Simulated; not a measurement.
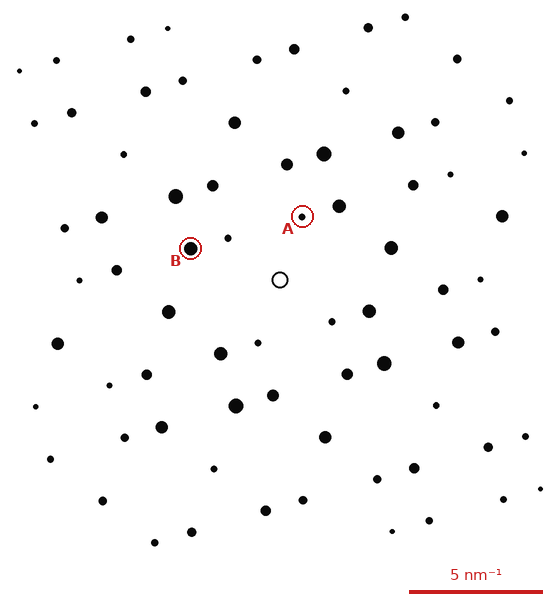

Computed electron diffraction pattern, 200 kV, single scattering only, B = 0.8 Å². Two individuals of a reflection twin are superposed (a geometric construction: whether this twin forms is not tested). Crystal: TiPbO3, space group Pm-3m (No. 221), a = 3.982 Å, zone axis [110]. Structure: the end point of a relaxation (final pressure about -1.5 GPa) with DFT, PAW plane waves, pbe+U.

| atom | site | symmetry | x | y | z |
| --- | --- | --- | --- | --- | --- |
| Pb | 1a | m-3m | 0.0000 | 0.0000 | 0.0000 |
| Ti | 1b | m-3m | 0.5000 | 0.5000 | 0.5000 |
| O | 3c | 4/mm.m | 0.0000 | 0.5000 | 0.5000 |

In the first individual spot A is 0 0 -1 and spot B is -1 1 0.

On which plane is the crystal twinned?

(1-1-1). The spot positions of the combined pattern are mirror-symmetric about the row through 1 -1 -1 (d = 2.299 Å), which both individuals share, while a single individual has only symmetry 2mm without that mirror line. Friedel's law adds the mirror line at right angles, so a twin on (1-12) would give the same picture; the more widely spaced plane was used.

Which other reflections coincide?

Off the common row, 1 -1 2, 0 0 3, 2 -2 1 and their kin fall on spots of the second individual; about 33 % of the first individual's visible spots are shared.

Run time: the run behind this (10 atoms in its input) needed 33 s of wall time on 2 threads of Intel Xeon Platinum 8488C (Sapphire Rapids). Command: `dft run input.yaml --threads 2 --pin off --max-ram 4096MiB --backend cpu --events-out ev --progress --plain --runs-dir out`. The host was shared with other jobs. The program was a development build.
